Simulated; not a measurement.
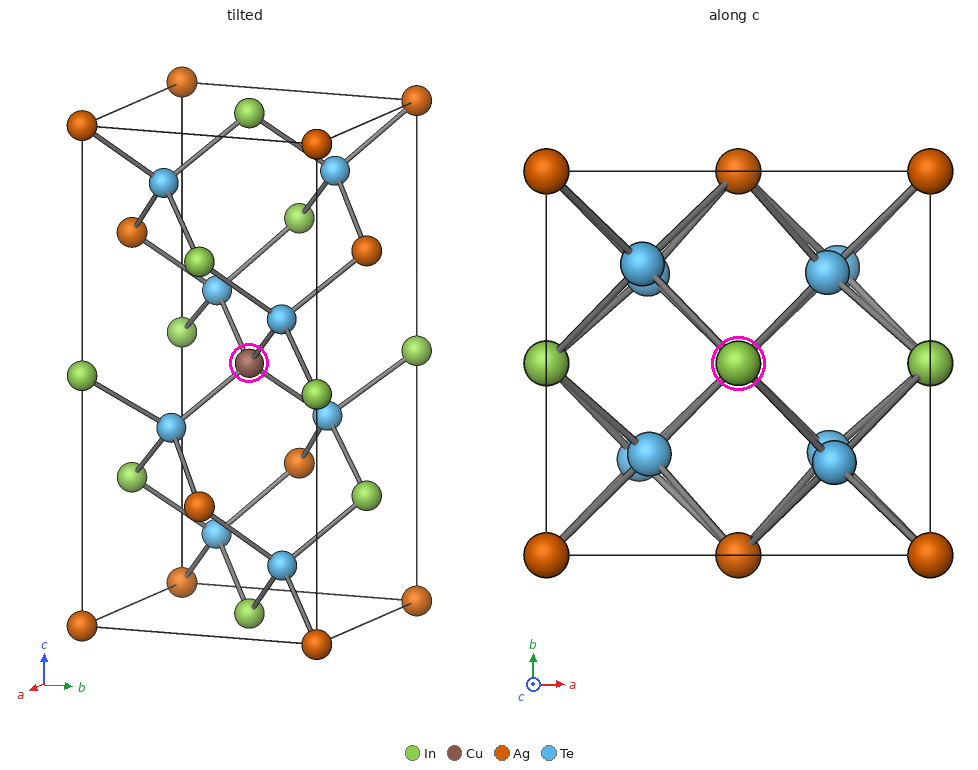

Crystal structure, ball-and-stick style, seen slightly off an axis and along the c axis. The frame is the conventional unit cell; atoms at its boundary are shown with their periodic copies.

Treated as bonds: Ag–Te up to 3.53 Å, Cu–Te up to 3.31 Å, In–Te up to 3.60 Å (cut-off distances).

> What is the formula unit?

In$_{4}$CuAg$_{3}$Te$_{8}$. The cell holds 4 In, 1 Cu, 3 Ag, 8 Te, counting shared atoms by their share.

> What is the environment of the ringed atom?

It is the only copper atom in the cell, bonded to four Te in a tetrahedral arrangement.

> Lattice type?

Primitive tetragonal.

> Determine the space group.

P-4 (No. 81).

> What is the topology of the bonding, in broad terms?

The bonds build a three-dimensional framework.

Starting structure: a structure listed in the Materials Project. The final geometry of a relaxation with DFT, PBE, plane waves, PAW is shown.

Run time: the PBE relaxation behind this (16 atoms in its input) took 14 s of wall time on one NVIDIA H100 GPU, with 2 threads of AMD EPYC 7R13 (Zen 3). The host was shared, and the program was a development build.
